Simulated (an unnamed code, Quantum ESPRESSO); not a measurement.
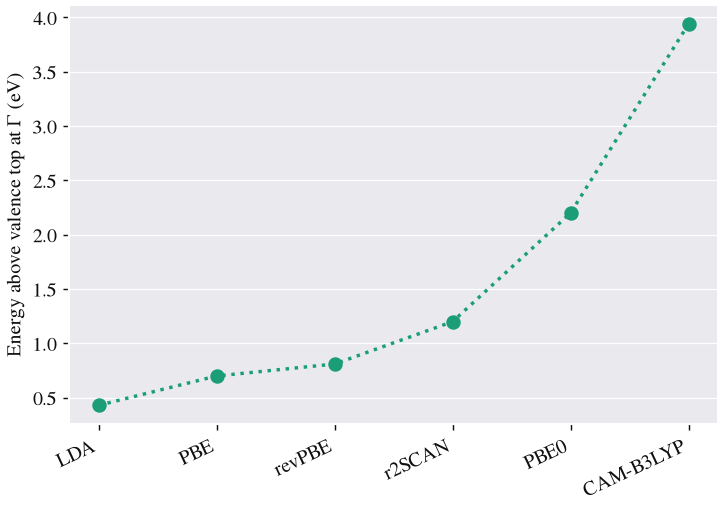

Lowest conduction level at Γ, counted from the valence-band top at Γ, by several methods on one cell of zincblende CdTe, space group F-43m, 2 atoms in the primitive cell; cubic a = 6.536 Å. All runs are without spin-orbit coupling and carry no moments.

Question: How do the methods rank at Γ?

Answer: From low to high: LDA 0.43, PBE 0.70, revPBE 0.81, r2SCAN 1.20, PBE0 2.20, CAM-B3LYP 3.94 eV.

| method | program | Γ (eV) |
| --- | --- | --- |
| LDA | Quantum ESPRESSO | 0.43 |
| PBE | unnamed code | 0.70 |
| revPBE | unnamed code | 0.81 |
| r2SCAN | unnamed code | 1.20 |
| PBE0 | unnamed code | 2.20 |
| CAM-B3LYP | unnamed code | 3.94 |

Settings. LDA: GBRV 1.5 LDA, 7×7×7 k mesh, 612 eV cutoff, Fermi-Dirac smearing of 0.05 eV (Quantum ESPRESSO). PBE: unnamed-code PAW, 7×7×7 k mesh, 420 eV cutoff, Fermi-Dirac smearing of 0.05 eV (unnamed code). revPBE: revPBE with D4 dispersion, unnamed-code PAW, 7×7×7 k mesh, 420 eV cutoff, Fermi-Dirac smearing of 0.05 eV (unnamed code). r2SCAN: unnamed-code PAW, 7×7×7 k mesh, 500 eV cutoff, Fermi-Dirac smearing of 0.05 eV (unnamed code). PBE0: unnamed-code PAW, 4×4×4 k mesh, 420 eV cutoff, Fermi-Dirac smearing of 0.05 eV (unnamed code). CAM-B3LYP: unnamed-code PAW, 4×4×4 k mesh, 420 eV cutoff, Fermi-Dirac smearing of 0.05 eV (unnamed code).

These are six of the 27 methods that were run on this cell. Runs that lie over 0.07 eV from the median of the programs for their method weren't drawn. The runs come from different programs and meshes, which adds differences of its own. Spin-orbit coupling is left out, which matters for Te. LDA, GGA and most meta-GGA functionals understate gaps. revPBE, r2SCAN, PBE0 and CAM-B3LYP: the PAW data sets were made with another functional. PBE0 and CAM-B3LYP: the k mesh is thin for exact exchange.

Wall times with 2 atoms in the input: PBE single point in the unnamed code, 2.4 s on 2 threads; revPBE+D4 single point in the unnamed code, 2.6 s on 2 threads; r2SCAN single point in the unnamed code, 4.2 s on 2 threads; PBE0 single point in the unnamed code, 17 s on 2 threads; CAM-B3LYP single point in the unnamed code, 18 s on 2 threads. They ran on various Arm Neoverse and Intel Xeon processors. The times give a sense of scale, and aren't a controlled comparison. The hosts were shared with other jobs. The unnamed code was a development build. Quantum ESPRESSO was version 7.5.
